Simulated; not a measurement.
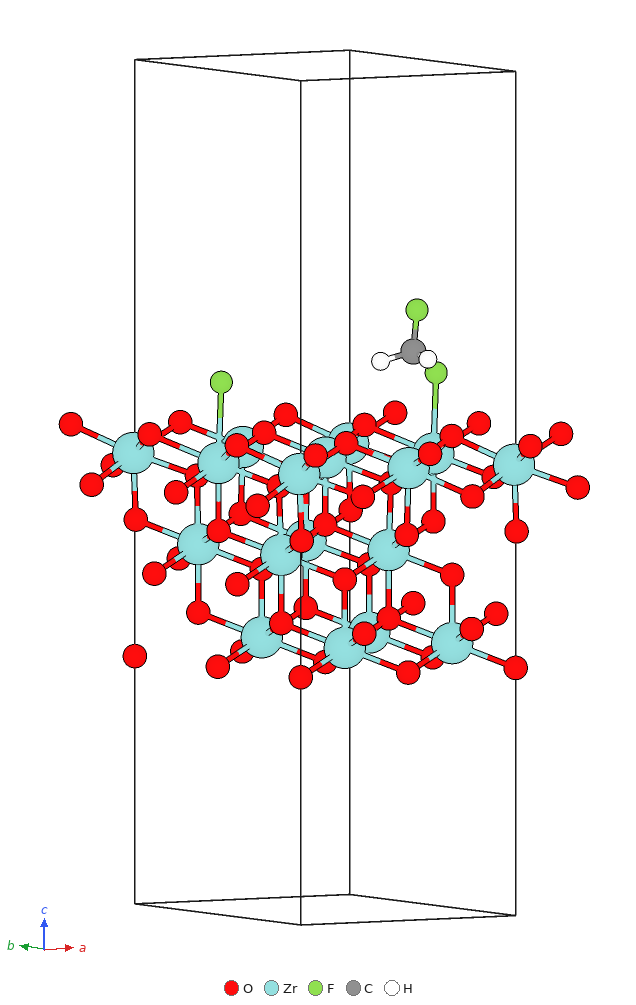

Structure drawing (ball-and-stick), viewed from the side at a slight tilt. One simulation cell is framed, with atoms on its boundary repeated. Some atoms of the next cells are drawn as well.

Zr₁₂H₂CO₂₄F₂, a = 7.19 Å, b = 7.19 Å, c = 27.23 Å, α = 90.00°, β = 90.00°, γ = 120.00°.

Electronic-structure method: unnamed code, DFT PBE+D3(BJ), scalar-relativistic, plane waves, PAW. Parameters: plane-wave cutoff 420 eV, k-points on a 3×3×1 grid, Gaussian smearing of 0.05 eV, no spin polarisation.

Question: Is it conducting or gapped at this level?

Answer: An insulator at this level, with a gap of 3.57 eV on the k-mesh (the true edges may lie between mesh points, so the gap can be somewhat smaller).

It goes back to a structure based on an entry of the Crystallography Open Database, from which, or from its relaxed cell, a slab was cut and an adsorbate added. The atoms were relaxed in a fixed cell with the program, DFT PBE+D3(BJ), scalar-relativistic, plane waves, PAW, but for 16 held in place.

Some atoms or directions were held in place while the rest relaxed, and force components of up to 0.9 eV/Å remain.

Cost: the PBE+D3(BJ) relaxation behind this (41 atoms in its input) needed 18 min of wall time on 4 threads of Intel Xeon Platinum 8488C (Sapphire Rapids), with a peak memory of 4.6 GiB. The host was shared, so the time is rough. The program was a development build.
